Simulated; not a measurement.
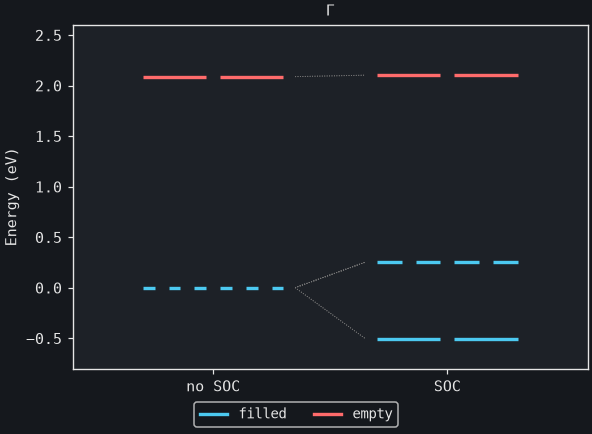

Levels at Γ, each bar one state with spin counted. Zero is the valence top without spin-orbit coupling, and the two sets are aligned on the mean of the six top valence states at Γ.

System: antifluorite-type Na₂Te, space group Fm-3m, 3 atoms in the primitive cell, relaxed with r2SCAN; cubic a = 7.278 Å. Run without spin-orbit coupling: PBE, built-in PAW set, 6×6×6 k mesh, 420 eV cutoff, Fermi-Dirac smearing of 0.02 eV. Run with it: PBE, built-in PAW set, 6×6×6 k mesh, 420 eV cutoff, fixed occupations. Neither carries moments.

**How does spin-orbit coupling split the valence top at Γ?**

The threefold valence top at Γ (six states with spin) splits into a fourfold level on top and a twofold one 0.76 eV below it, the split-off level.

**What happens to the direct gaps?**

The vertical gap goes from 2.09 to 1.85 eV at Γ. A third of the splitting is 0.25 eV, which accounts for the change at Γ: the fourfold level rises by about that much.

**And the smallest gap over all k points computed?**

It narrows from 2.09 eV (valence top at Γ, conduction bottom at Γ) to 1.85 eV.

LDA, GGA and most meta-GGA functionals understate gaps.

Timing: of two timed runs behind this (inputs of 3 atoms), the shorter took 2.3 s of wall time and the longer 8.4 s, on 2 threads of Intel Xeon Platinum 8488C (Sapphire Rapids). Of these: PBE band structure, 2.3 s. The hosts were shared with other jobs. The program was a development build.
